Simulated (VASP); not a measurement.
## Geometry relaxation, with input and output: Ge (part 2 of 6)

Continued. System: Ge (4 atoms in the cell). Method: Kohn-Sham DFT of a periodic cell, BLYP with D3, VASP PAW PBE potentials, recommended, no spin polarisation (VASP 6.6.1); cutoff 600 eV, 5×5×5 k-mesh, fermi-dirac of 0.05 eV. The structure derives from a Materials Project entry. The run did not end well. It belongs to a series of runs on one base structure; here: dispersion = D3. The run did not end well; see the last part.

Geometry of the input (Å; fractional positions):
```
0.0000  2.8857  5.1157
2.6305  0.0000  5.1157
2.6305  2.8857  0.0000
Ge 0.7265  0.2735  0.7265
Ge 0.2735  0.7265  0.2735
Ge 0.2181  0.2181  0.7819
Ge 0.7819  0.7819  0.2181
```

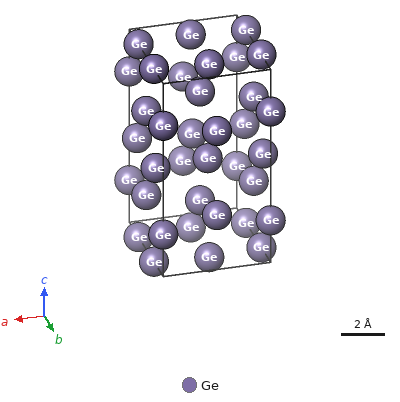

Figure 1. The input geometry (spheres-only view of the cell 4 times as large as that of the calculation, set on its symmetry axes, seen at an oblique angle).

**OSZICAR, continued**
```
DAV:   6    -0.137105613331E+02   -0.55695E-06   -0.22053E-05  2554   0.136E-01    0.586E-03
DAV:   7    -0.137105621990E+02   -0.86588E-06   -0.88571E-06  2608   0.409E-02    0.149E-03
DAV:   8    -0.137105620677E+02    0.13129E-06   -0.32226E-06  1984   0.493E-02    0.126E-03
DAV:   9    -0.137105620994E+02   -0.31681E-07   -0.34857E-07  1653   0.292E-02
  16 F= -.15089019E+02 E0= -.15077451E+02  d E =-.139600E-01
       N       E                     dE             d eps       ncg     rms          rms(c)
DAV:   1    -0.136504803503E+02    0.60082E-01   -0.43629E+01  2128   0.453E+01    0.101E+00
DAV:   2    -0.137223128111E+02   -0.71832E-01   -0.91186E-01  2158   0.877E+00    0.612E-01
DAV:   3    -0.137166338187E+02    0.56790E-02   -0.49912E-02  2500   0.398E+00    0.162E-01
DAV:   4    -0.137167719540E+02   -0.13814E-03   -0.77501E-03  2649   0.245E+00    0.705E-02
DAV:   5    -0.137169151679E+02   -0.14321E-03   -0.18762E-03  2292   0.701E-01    0.443E-02
DAV:   6    -0.137169496996E+02   -0.34532E-04   -0.37211E-04  2141   0.237E-01    0.127E-02
DAV:   7    -0.137169481971E+02    0.15025E-05   -0.15838E-05  2303   0.240E-01    0.261E-03
DAV:   8    -0.137169484876E+02   -0.29051E-06   -0.10519E-05  2185   0.375E-02    0.228E-03
DAV:   9    -0.137169485287E+02   -0.41076E-07   -0.38733E-07  1621   0.991E-03
  17 F= -.15101966E+02 E0= -.15091782E+02  d E =-.269065E-01
       N       E                     dE             d eps       ncg     rms          rms(c)
DAV:   1    -0.138366497962E+02   -0.11970E+00   -0.78705E+00  2591   0.273E+01    0.215E+00
DAV:   2    -0.137439869548E+02    0.92663E-01   -0.22770E-01  2157   0.677E+00    0.117E+00
DAV:   3    -0.137058164466E+02    0.38171E-01   -0.87838E-02  2294   0.373E+00    0.177E-01
DAV:   4    -0.137048777312E+02    0.93872E-03   -0.10943E-02  2033   0.192E+00    0.972E-02
DAV:   5    -0.137047268862E+02    0.15085E-03   -0.21394E-03  2112   0.854E-01    0.421E-02
DAV:   6    -0.137047300084E+02   -0.31222E-05   -0.25605E-04  2048   0.418E-01    0.186E-02
DAV:   7    -0.137047332237E+02   -0.32154E-05   -0.53502E-05  2432   0.766E-02    0.739E-03
DAV:   8    -0.137047328184E+02    0.40536E-06   -0.44221E-06  2147   0.435E-02    0.258E-03
DAV:   9    -0.137047326998E+02    0.11855E-06   -0.73617E-07  2022   0.175E-02    0.766E-04
DAV:  10    -0.137047327485E+02   -0.48685E-07   -0.17208E-07  1067   0.633E-03
  18 F= -.15114454E+02 E0= -.15105690E+02  d E =-.124888E-01
       N       E                     dE             d eps       ncg     rms          rms(c)
DAV:   1    -0.137078399122E+02   -0.31072E-02   -0.36285E-01  2602   0.556E+00    0.468E-01
DAV:   2    -0.137034100129E+02    0.44299E-02   -0.10465E-02  2175   0.149E+00    0.256E-01
DAV:   3    -0.137016158806E+02    0.17941E-02   -0.43035E-03  2283   0.840E-01    0.396E-02
DAV:   4    -0.137015742279E+02    0.41653E-04   -0.64221E-04  2020   0.410E-01    0.218E-02
DAV:   5    -0.137015652602E+02    0.89677E-05   -0.76604E-05  2127   0.185E-01    0.914E-03
DAV:   6    -0.137015651709E+02    0.89347E-07   -0.11969E-05  2076   0.770E-02    0.368E-03
DAV:   7    -0.137015652632E+02   -0.92354E-07   -0.23666E-06  2285   0.157E-02    0.140E-03
DAV:   8    -0.137015652317E+02    0.31505E-07   -0.15179E-07  1115   0.573E-03
  19 F= -.15114849E+02 E0= -.15106253E+02  d E =-.128836E-01
       N       E                     dE             d eps       ncg     rms          rms(c)
DAV:   1    -0.137546482478E+02   -0.53083E-01   -0.46475E+00  2052   0.146E+01    0.136E+00
DAV:   2    -0.137258511342E+02    0.28797E-01   -0.14115E-01  2236   0.439E+00    0.842E-01
DAV:   3    -0.137066246980E+02    0.19226E-01   -0.43345E-02  2421   0.252E+00    0.968E-02
DAV:   4    -0.137074318573E+02   -0.80716E-03   -0.10978E-02  1967   0.114E+00    0.733E-02
DAV:   5    -0.137074196630E+02    0.12194E-04   -0.36812E-04  2359   0.185E-01    0.313E-02
DAV:   6    -0.137074191685E+02    0.49451E-06   -0.54814E-05  2311   0.162E-01    0.500E-03
DAV:   7    -0.137074195880E+02   -0.41951E-06   -0.62453E-06  2263   0.410E-02    0.310E-03
DAV:   8    -0.137074195566E+02    0.31463E-07   -0.69702E-07  2088   0.957E-03
  20 F= -.15123639E+02 E0= -.15115252E+02  d E =-.879031E-02
       N       E                     dE             d eps       ncg     rms          rms(c)
DAV:   1    -0.137600472277E+02   -0.52628E-01   -0.49719E+00  2052   0.150E+01    0.141E+00
DAV:   2    -0.137289354459E+02    0.31112E-01   -0.15199E-01  2244   0.453E+00    0.870E-01
DAV:   3    -0.137086179540E+02    0.20317E-01   -0.46882E-02  2427   0.247E+00    0.104E-01
DAV:   4    -0.137094297799E+02   -0.81183E-03   -0.11278E-02  1967   0.116E+00    0.767E-02
DAV:   5    -0.137094230577E+02    0.67222E-05   -0.40601E-04  2318   0.178E-01    0.314E-02
DAV:   6    -0.137094207538E+02    0.23039E-05   -0.42889E-05  2326   0.141E-01    0.574E-03
DAV:   7    -0.137094210302E+02   -0.27642E-06   -0.56053E-06  2253   0.384E-02    0.302E-03
DAV:   8    -0.137094210120E+02    0.18152E-07   -0.66965E-07  2044   0.869E-03
  21 F= -.15127352E+02 E0= -.15118786E+02  d E =-.125031E-01
       N       E                     dE             d eps       ncg     rms          rms(c)
DAV:   1    -0.137632185755E+02   -0.53798E-01   -0.70236E-01  2078   0.113E+01    0.115E+00
DAV:   2    -0.137345939459E+02    0.28625E-01   -0.61898E-02  2178   0.351E+00    0.595E-01
DAV:   3    -0.137248733765E+02    0.97206E-02   -0.20520E-02  2314   0.178E+00    0.105E-01
DAV:   4    -0.137244102267E+02    0.46315E-03   -0.21128E-03  1989   0.645E-01    0.489E-02
DAV:   5    -0.137243725541E+02    0.37673E-04   -0.12244E-04  2281   0.163E-01    0.192E-02
DAV:   6    -0.137243738750E+02   -0.13209E-05   -0.13379E-05  2109   0.854E-02    0.460E-03
DAV:   7    -0.137243743270E+02   -0.45191E-06   -0.28369E-06  1999   0.288E-02    0.134E-03
DAV:   8    -0.137243742417E+02    0.85281E-07   -0.40261E-07  1508   0.113E-02
  22 F= -.15129859E+02 E0= -.15121266E+02  d E =-.250718E-02
       N       E                     dE             d eps       ncg     rms          rms(c)
DAV:   1    -0.137230603119E+02    0.13140E-02   -0.19532E-02  2084   0.192E+00    0.191E-01
DAV:   2    -0.137222858808E+02    0.77443E-03   -0.17018E-03  2210   0.586E-01    0.985E-02
DAV:   3    -0.137220197467E+02    0.26613E-03   -0.57839E-04  2312   0.298E-01    0.169E-02
DAV:   4    -0.137220043540E+02    0.15393E-04   -0.59850E-05  2013   0.111E-01    0.795E-03
DAV:   5    -0.137220024281E+02    0.19259E-05   -0.34487E-06  2298   0.283E-02    0.318E-03
DAV:   6    -0.137220022687E+02    0.15940E-06   -0.40595E-07  1630   0.152E-02    0.791E-04
DAV:   7    -0.137220022425E+02    0.26163E-07   -0.89294E-08   911   0.504E-03
  23 F= -.15129977E+02 E0= -.15121389E+02  d E =-.262512E-02
       N       E                     dE             d eps       ncg     rms          rms(c)
DAV:   1    -0.137268855512E+02   -0.48833E-02   -0.30805E-01  1997   0.365E+00    0.320E-01
DAV:   2    -0.137252941057E+02    0.15914E-02   -0.89601E-03  2530   0.131E+00    0.197E-01
DAV:   3    -0.137242127143E+02    0.10814E-02   -0.24769E-03  2282   0.706E-01    0.250E-02
DAV:   4    -0.137242658389E+02   -0.53125E-04   -0.69516E-04  2089   0.301E-01    0.182E-02
DAV:   5    -0.137242652570E+02    0.58195E-06   -0.27184E-05  2076   0.450E-02    0.867E-03
DAV:   6    -0.137242647199E+02    0.53705E-06   -0.15263E-06  2435   0.306E-02    0.140E-03
DAV:   7    -0.137242647524E+02   -0.32476E-07   -0.35606E-07  1746   0.693E-03
  24 F= -.15132430E+02 E0= -.15123877E+02  d E =-.245239E-02
       N       E                     dE             d eps       ncg     rms          rms(c)
DAV:   1    -0.137502305850E+02   -0.25966E-01   -0.27908E+00  1996   0.111E+01    0.958E-01
DAV:   2    -0.137360672778E+02    0.14163E-01   -0.81353E-02  2403   0.349E+00    0.590E-01
DAV:   3    -0.137263662397E+02    0.97010E-02   -0.22598E-02  2489   0.242E+00    0.738E-02
DAV:   4    -0.137268388065E+02   -0.47257E-03   -0.61186E-03  2056   0.883E-01    0.543E-02
DAV:   5    -0.137268338657E+02    0.49408E-05   -0.24854E-04  2100   0.142E-01    0.270E-02
DAV:   6    -0.137268299031E+02    0.39627E-05   -0.15664E-05  2538   0.105E-01    0.391E-03
DAV:   7    -0.137268301591E+02   -0.25601E-06   -0.37155E-06  2107   0.218E-02    0.175E-03
DAV:   8    -0.137268301919E+02   -0.32864E-07   -0.24358E-07  1407   0.984E-03
  25 F= -.15136366E+02 E0= -.15127929E+02  d E =-.638899E-02
       N       E                     dE             d eps       ncg     rms          rms(c)
DAV:   1    -0.137283038088E+02   -0.14736E-02   -0.21273E-01  2003   0.305E+00    0.265E-01
DAV:   2    -0.137272055255E+02    0.10983E-02   -0.60585E-03  2603   0.113E+00    0.164E-01
DAV:   3    -0.137264610533E+02    0.74447E-03   -0.17212E-03  2314   0.649E-01    0.204E-02
DAV:   4    -0.137264970754E+02   -0.36022E-04   -0.46679E-04  2049   0.256E-01    0.152E-02
DAV:   5    -0.137264968008E+02    0.27460E-06   -0.22087E-05  2112   0.411E-02    0.742E-03
DAV:   6    -0.137264964291E+02    0.37173E-06   -0.14234E-06  2396   0.265E-02    0.118E-03
DAV:   7    -0.137264964536E+02   -0.24505E-07   -0.31231E-07  1546   0.788E-03
  26 F= -.15136570E+02 E0= -.15128159E+02  d E =-.659266E-02
       N       E                     dE             d eps       ncg     rms          rms(c)
DAV:   1    -0.137386092838E+02   -0.12113E-01   -0.95426E-01  2044   0.691E+00    0.571E-01
DAV:   2    -0.137339587395E+02    0.46505E-02   -0.25821E-02  2343   0.202E+00    0.347E-01
DAV:   3    -0.137307493528E+02    0.32094E-02   -0.65823E-03  2405   0.112E+00    0.374E-02
DAV:   4    -0.137308926549E+02   -0.14330E-03   -0.22153E-03  1933   0.746E-01    0.279E-02
DAV:   5    -0.137308912468E+02    0.14081E-05   -0.15725E-04  2198   0.279E-01    0.145E-02
DAV:   6    -0.137308939730E+02   -0.27262E-05   -0.28913E-05  1942   0.132E-01    0.398E-03
DAV:   7    -0.137308938035E+02    0.16947E-06   -0.72831E-06  2238   0.339E-02    0.265E-03
DAV:   8    -0.137308937477E+02    0.55830E-07   -0.35780E-07  1543   0.113E-02
  27 F= -.15139347E+02 E0= -.15131078E+02  d E =-.277650E-02
       N       E                     dE             d eps       ncg     rms          rms(c)
DAV:   1    -0.137622418148E+02   -0.31348E-01   -0.30259E+00  2036   0.122E+01    0.102E+00
DAV:   2    -0.137473802971E+02    0.14862E-01   -0.82142E-02  2239   0.346E+00    0.622E-01
DAV:   3    -0.137370889005E+02    0.10291E-01   -0.21404E-02  2311   0.195E+00    0.677E-02
DAV:   4    -0.137374962560E+02   -0.40736E-03   -0.66577E-03  2003   0.138E+00    0.490E-02
DAV:   5    -0.137374954671E+02    0.78898E-06   -0.53440E-04  2221   0.552E-01    0.250E-02
DAV:   6    -0.137375033175E+02   -0.78505E-05   -0.10296E-04  1939   0.277E-01    0.709E-03
DAV:   7    -0.137375035967E+02   -0.27912E-06   -0.29234E-05  2264   0.673E-02    0.494E-03
DAV:   8    -0.137375034404E+02    0.15630E-06   -0.13929E-06  2716   0.243E-02    0.228E-03
DAV:   9    -0.137375035998E+02   -0.15941E-06   -0.48395E-07  1646   0.967E-03    0.603E-04
DAV:  10    -0.137375035717E+02    0.28116E-07   -0.59773E-08   935   0.441E-03
  28 F= -.15141920E+02 E0= -.15133653E+02  d E =-.535001E-02
       N       E                     dE             d eps       ncg     rms          rms(c)
DAV:   1    -0.137372084060E+02    0.29519E-03   -0.93170E-02  2061   0.223E+00    0.181E-01
DAV:   2    -0.137367468443E+02    0.46156E-03   -0.26954E-03  2492   0.728E-01    0.110E-01
DAV:   3    -0.137364238423E+02    0.32300E-03   -0.72133E-04  2290   0.496E-01    0.124E-02
DAV:   4    -0.137364366482E+02   -0.12806E-04   -0.22096E-04  2116   0.265E-01    0.929E-03
DAV:   5    -0.137364347897E+02    0.18585E-05   -0.24209E-05  2171   0.930E-02    0.509E-03
DAV:   6    -0.137364347655E+02    0.24180E-07   -0.34251E-06  1949   0.517E-02    0.128E-03
DAV:   7    -0.137364349098E+02   -0.14430E-06   -0.79792E-07  1940   0.191E-02    0.868E-04
DAV:   8    -0.137364349248E+02   -0.15001E-07   -0.14031E-07  1036   0.609E-03
  29 F= -.15142975E+02 E0= -.15134664E+02  d E =-.105499E-02
       N       E                     dE             d eps       ncg     rms          rms(c)
DAV:   1    -0.137399823807E+02   -0.35475E-02   -0.84400E-01  2141   0.677E+00    0.542E-01
DAV:   2    -0.137357206738E+02    0.42617E-02   -0.23473E-02  2340   0.206E+00    0.328E-01
DAV:   3    -0.137328130253E+02    0.29076E-02   -0.62300E-03  2313   0.142E+00    0.359E-02
DAV:   4    -0.137329340063E+02   -0.12098E-03   -0.19083E-03  2004   0.712E-01    0.268E-02
DAV:   5    -0.137329257252E+02    0.82812E-05   -0.19374E-04  2187   0.290E-01    0.146E-02
DAV:   6    -0.137329266461E+02   -0.92090E-06   -0.32214E-05  1991   0.165E-01    0.364E-03
DAV:   7    -0.137329271596E+02   -0.51351E-06   -0.85030E-06  2581   0.583E-02    0.284E-03
DAV:   8    -0.137329272629E+02   -0.10330E-06   -0.13187E-06  1979   0.182E-02    0.121E-03
DAV:   9    -0.137329270752E+02    0.18770E-06   -0.33083E-07  1453   0.109E-02    0.539E-04
DAV:  10    -0.137329270619E+02    0.13240E-07   -0.42857E-08   927   0.240E-03
  30 F= -.15145445E+02 E0= -.15136973E+02  d E =-.352474E-02
       N       E                     dE             d eps       ncg     rms          rms(c)
DAV:   1    -0.137536893203E+02   -0.20762E-01   -0.34123E+00  2285   0.138E+01    0.109E+00
DAV:   2    -0.137358698901E+02    0.17819E-01   -0.87814E-02  2206   0.378E+00    0.652E-01
DAV:   3    -0.137244182139E+02    0.11452E-01   -0.24288E-02  2408   0.248E+00    0.712E-02
DAV:   4    -0.137248343931E+02   -0.41618E-03   -0.66499E-03  2030   0.126E+00    0.525E-02
DAV:   5    -0.137248179513E+02    0.16442E-04   -0.64340E-04  2200   0.615E-01    0.279E-02
DAV:   6    -0.137248237532E+02   -0.58019E-05   -0.12930E-04  2051   0.354E-01    0.694E-03
DAV:   7    -0.137248252166E+02   -0.14634E-05   -0.36861E-05  2483   0.120E-01    0.578E-03
DAV:   8    -0.137248256483E+02   -0.43170E-06   -0.71682E-06  2119   0.425E-02    0.248E-03
DAV:   9    -0.137248252186E+02    0.42968E-06   -0.13868E-06  2082   0.269E-02    0.131E-03
DAV:  10    -0.137248252030E+02    0.15552E-07   -0.17062E-07  1006   0.543E-03
  31 F= -.15147334E+02 E0= -.15138694E+02  d E =-.541408E-02
       N       E                     dE             d eps       ncg     rms          rms(c)
DAV:   1    -0.137271647727E+02   -0.23396E-02   -0.30080E-01  2036   0.377E+00    0.300E-01
DAV:   2    -0.137259811370E+02    0.11836E-02   -0.81867E-03  2516   0.122E+00    0.186E-01
DAV:   3    -0.137250448327E+02    0.93630E-03   -0.18200E-03  2533   0.629E-01    0.180E-02
DAV:   4    -0.137250990218E+02   -0.54189E-04   -0.66621E-04  1915   0.311E-01    0.155E-02
DAV:   5    -0.137250991484E+02   -0.12667E-06   -0.28540E-05  2214   0.604E-02    0.766E-03
DAV:   6    -0.137250990693E+02    0.79148E-07   -0.22051E-06  2478   0.466E-02    0.162E-03
DAV:   7    -0.137250990409E+02    0.28398E-07   -0.80223E-07  1808   0.119E-02
  32 F= -.15147852E+02 E0= -.15139223E+02  d E =-.518393E-03
       N       E                     dE             d eps       ncg     rms          rms(c)
DAV:   1    -0.137283907243E+02   -0.32917E-02   -0.44292E-01  2036   0.457E+00    0.365E-01
DAV:   2    -0.137266418666E+02    0.17489E-02   -0.12062E-02  2475   0.147E+00    0.227E-01
DAV:   3    -0.137252575780E+02    0.13843E-02   -0.26936E-03  2557   0.755E-01    0.218E-02
DAV:   4    -0.137253370111E+02   -0.79433E-04   -0.98087E-04  1909   0.376E-01    0.187E-02
DAV:   5    -0.137253371197E+02   -0.10861E-06   -0.41828E-05  2247   0.776E-02    0.918E-03
DAV:   6    -0.137253368830E+02    0.23672E-06   -0.34790E-06  2448   0.712E-02    0.194E-03
DAV:   7    -0.137253368428E+02    0.40229E-07   -0.11036E-06  1965   0.168E-02    0.103E-03
DAV:   8    -0.137253368527E+02   -0.99008E-08   -0.11502E-07   956   0.888E-03
  33 F= -.15148258E+02 E0= -.15139670E+02  d E =-.924249E-03
       N       E                     dE             d eps       ncg     rms          rms(c)
DAV:   1    -0.137375564584E+02   -0.12220E-01   -0.17701E+00  2044   0.913E+00    0.732E-01
DAV:   2    -0.137305393250E+02    0.70171E-02   -0.48592E-02  2347   0.274E+00    0.455E-01
DAV:   3    -0.137249680557E+02    0.55713E-02   -0.10913E-02  2708   0.141E+00    0.434E-02
DAV:   4    -0.137252693302E+02   -0.30127E-03   -0.37697E-03  1880   0.717E-01    0.369E-02
DAV:   5    -0.137252693267E+02    0.35307E-08   -0.15585E-04  2237   0.165E-01    0.174E-02
DAV:   6    -0.137252669697E+02    0.23570E-05   -0.18107E-05  2338   0.172E-01    0.401E-03
DAV:   7    -0.137252669763E+02   -0.65920E-08   -0.45796E-06  2436   0.432E-02    0.257E-03
DAV:   8    -0.137252670146E+02   -0.38341E-07   -0.74746E-07  1744   0.159E-02
  34 F= -.15148023E+02 E0= -.15139557E+02  d E =-.689359E-03
       N       E                     dE             d eps       ncg     rms          rms(c)
DAV:   1    -0.137314009245E+02   -0.61339E-02   -0.86429E-01  2037   0.653E+00    0.511E-01
DAV:   2    -0.137279895287E+02    0.34114E-02   -0.23674E-02  2491   0.217E+00    0.318E-01
DAV:   3    -0.137252217582E+02    0.27678E-02   -0.54490E-03  2521   0.113E+00    0.309E-02
DAV:   4    -0.137253913947E+02   -0.16964E-03   -0.21248E-03  1902   0.592E-01    0.266E-02
DAV:   5    -0.137253872104E+02    0.41843E-05   -0.94824E-05  2262   0.107E-01    0.137E-02
DAV:   6    -0.137253859046E+02    0.13059E-05   -0.57915E-06  2799   0.850E-02    0.283E-03
DAV:   7    -0.137253860608E+02   -0.15625E-06   -0.21738E-06  2234   0.207E-02    0.105E-03
DAV:   8    -0.137253861076E+02   -0.46795E-07   -0.36274E-07  1521   0.149E-02
  35 F= -.15148335E+02 E0= -.15139781E+02  d E =-.100093E-02
       N       E                     dE             d eps       ncg     rms          rms(c)
DAV:   1    -0.137254715213E+02   -0.85460E-04   -0.11587E-02  2028   0.746E-01    0.592E-02
DAV:   2    -0.137254238762E+02    0.47645E-04   -0.31684E-04  2563   0.261E-01    0.368E-02
DAV:   3    -0.137253877577E+02    0.36119E-04   -0.71919E-05  2500   0.142E-01    0.357E-03
DAV:   4    -0.137253899222E+02   -0.21645E-05   -0.26535E-05  1935   0.709E-02    0.308E-03
```

Run time: the BLYP+D3 cell relaxation behind this (4 atoms in its input) lasted 31 min of wall time on one MPI rank of Intel Xeon 6975P-C (Granite Rapids). Launch command: `mpirun -np 1 vasp_std > vasp.out`. The host was shared, so the time is rough.
